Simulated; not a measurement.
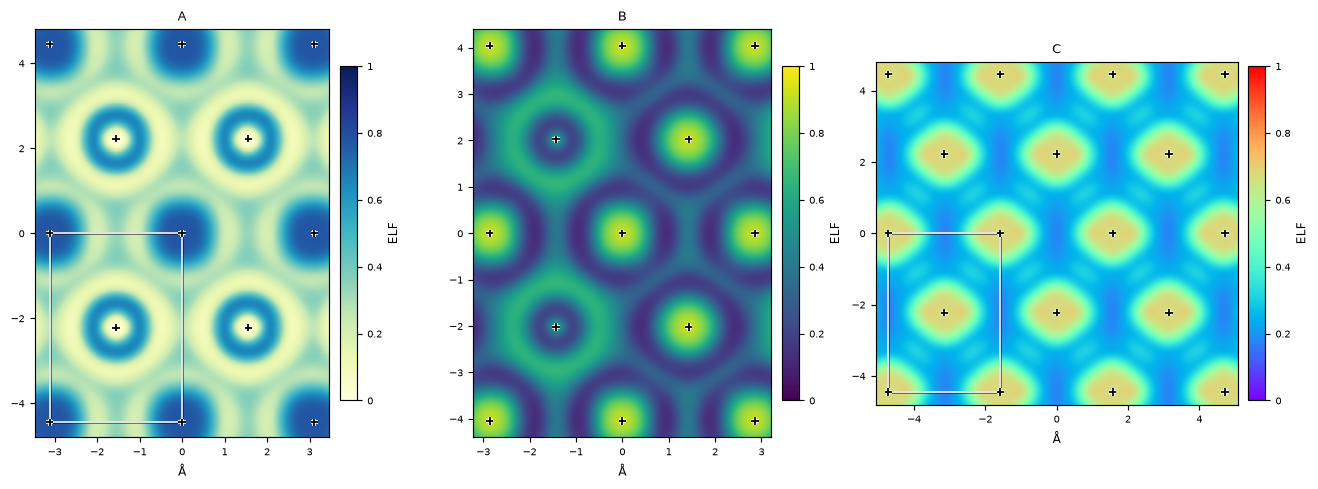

The ELF of 3 systems, each on a plane through atoms (crosses mark nuclei in the plane).

Computed with Kohn-Sham DFT of a periodic cell, PBEsol, built-in PAW.

System 1: Mn3Si, the (011) plane of the conventional cell. Space group Fm-3m; computed pressure about −16 GPa in this cell; the program warned that a starting moment wasn't kept; spin-polarised.

System 2: Pt, the (011) plane of the conventional cell. Space group Im-3m; a cell that goes back to a database of computed crystals (as listed there, or changed since), not necessarily the ambient phase; computed pressure about −7 GPa in this cell.

System 3: TiRh, the (101̄) plane of the conventional cell. Space group P4/mmm; a cell that goes back to a database of computed crystals (as listed there, or changed since), not necessarily the ambient phase; computed pressure about −12 GPa in this cell.

**Match each panel to its system.**

Panel A is system 3, TiRh: the plane holds Rh and Ti. Ti–Rh (2.72 Å): the ELF is about 0.25 at the midpoint: no shared electron pair shows on this line. Panel B is system 1, Mn3Si: the plane holds Mn and Si. Mn–Mn (2.48 Å): the ELF is about 0.30 at the midpoint. Panel C is system 2, Pt: the plane holds Pt. Pt–Pt (2.73 Å): the ELF is about 0.30 at the midpoint (no shared electron pair shows on this line).

Timing: 3 timed runs behind this (PBEsol single point) took 1.7 to 14 s of wall time each, on 1 to 2 threads of various Intel Xeon processors. Launch command of the longest: `dft run input.yaml --threads 2 --pin off --max-ram 5632MiB --backend cpu --events-out ev --progress --plain --runs-dir out`. The hosts were shared, so the times are rough. The program was a development build.
